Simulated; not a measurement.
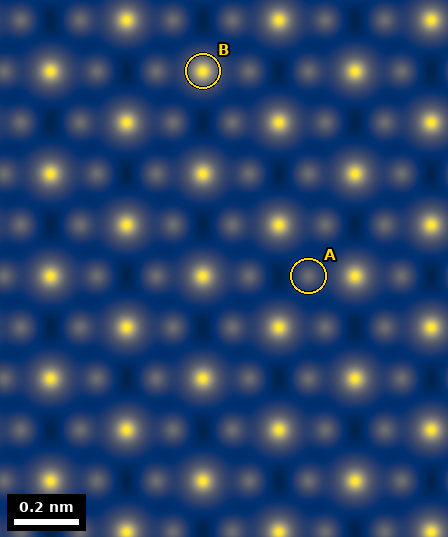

Projected-potential map of SnO2 (P4_2/mnm, No. 136) along [100]. Computed as the sum of neutral-atom potentials (tabulated electron scattering factors, B = 0.3 Å²) projected along the beam and smoothed by 0.25 Å; brighter is more positive. The display is stretched by a gamma of 0.6; percentages refer to the linear signal. Model: the end point of a relaxation with the program, DFT r2SCAN, scalar-relativistic, plane waves, PAW.

```cif
data_structure
_symmetry_space_group_name_H-M 'P4_2/mnm'
_symmetry_Int_Tables_number 136
_cell_length_a 4.7596
_cell_length_b 4.7596
_cell_length_c 3.2007
_cell_angle_alpha 90.000
_cell_angle_beta 90.000
_cell_angle_gamma 90.000
_cell_volume 72.51
loop_
_atom_site_label
_atom_site_type_symbol
_atom_site_symmetry_multiplicity
_atom_site_Wyckoff_symbol
_atom_site_fract_x
_atom_site_fract_y
_atom_site_fract_z
_atom_site_occupancy
Sn1 Sn 2 a 0.50000 0.50000 0.50000 1
O1 O 4 f 0.30590 0.30590 0.00000 1
```

**Name the elements in each circled column.**

A: O (1 O per 4.76 Å along the beam; about 25 % of the brightest peak). B: Sn (1 Sn per 4.76 Å along the beam; the brightest kind). Brightness is counted from the darkest point of the image.

The r2SCAN cell relaxation behind this (6 atoms in its input) took 27 s on one thread of Arm Neoverse V2, with a peak memory of 0.54 GiB. Command: `dft run input.yaml --threads 1 --pin off --max-ram 2560MiB --backend cpu --events-out ev --progress --plain --runs-dir out`. The host was shared with other jobs. The program was a development build.
